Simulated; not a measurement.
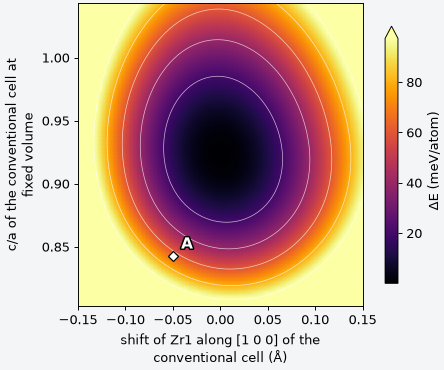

Zr₃O (P6_322, No. 182; 8 atoms in the cell). The energy is mapped over a free internal coordinate and the cell. Coordinates scanned: (1) shift of Zr1 along [1 0 0] of the conventional cell, Cartesian (1 0 0), its symmetry partners moved as symmetry demands (measured in the relaxed cell); (2) c/a of the conventional cell at fixed volume. Nothing is relaxed (all other coordinates fixed). The scan uses a 7 × 7 grid. Points are written as (first, second). Energies are in meV/atom, from the lowest grid point. Theory: DFT PBE, scalar-relativistic, plane waves, PAW. Settings: cutoff 520 eV, k-mesh 9×9×8 in the order of the run's cell vectors, gaussian smearing 0.15 eV, no spin polarisation.

In the figure: a smooth colour map with a few white contour lines, one colour for all values above the top of the scale, the point A. Between grid points the surface is interpolated.

Question: Is A at rest? If not, where is it pushed?

Answer: A, at (−0.05 Å, 0.843), is not a stationary point. The computed force is 640 meV/atom for each Å towards larger values of the first coordinate and 1300 meV/atom for each unit towards larger values of the second coordinate.

PAW datasets: the set soft_1.

Cost: the run behind this (8 atoms in its input) took 13 min (wall time) on 4 threads of Arm Neoverse V1. The command was `dft run input.yaml --threads 4 --pin off --max-ram 8192MiB --backend cpu --events-out ev --progress --plain --runs-dir out`. The host was shared with other jobs. The program was a development build.
